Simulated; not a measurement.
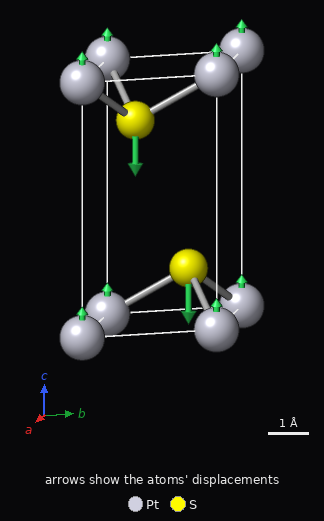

One vibrational mode of solid PtS₂ at the zone centre. The green arrows are the displacements of the atoms (eigenvector over the root of the mass), of arbitrary overall length and sign. The picture is a ball-and-stick view of the cell of the calculation, seen slightly off an axis.

The calculation used DFT PBE, scalar-relativistic, plane waves, PAW.

Input
```yaml
crystal:
  lattice:
    - [3.5765522245, 0.0, 0.0]
    - [-1.7882761123, 3.0973850844, 0.0]
    - [0.0, 0.0, 6.4838215858]
  atoms:
    - { symbol: Pt, position: [0.0, 0.0, 0.0] }
    - { symbol: S, position: [0.3333333333, 0.6666666667, 0.1893422728] }
    - { symbol: S, position: [0.6666666667, 0.3333333333, 0.8106577272] }
basis:
  ecutwfc: 420
kpoints:
  mp_grid: { grid: [12, 12, 4] }
hamiltonian:
  xc: pbe
scf:
  occupations: { method: fixed }
output:
  eigenvalues: true
phonons:
  method: dfpt
  dielectric: true
  rigid_motions: translations
  eigenvectors: true
```

Launched with:
```bash
dft run input.yaml --threads 1 --pin off --max-ram 3072MiB --backend cpu --events-out ev --progress --plain --runs-dir out
```

Frequencies are those without the non-analytic (LO–TO) term.

Question: What mode is this, and where does it lie in the spectrum?

Answer: This is the A₂u mode at 39.4 meV, optical level 3 of 4, counted from below, infrared-active by symmetry. The S sublattice moves against the Pt sublattice, along c; the kinetic energy is shared as S 75 %, Pt 25 %.

Limits of the set-up: without a dispersion correction the spacing of layers or molecules that only dispersion holds together is unreliable.

Cost: the PBE phonon run behind this took 5.4 min of wall time on one thread of Arm Neoverse V1, with a peak memory of 1.1 GiB. The host was shared with other jobs. The program was a development build.
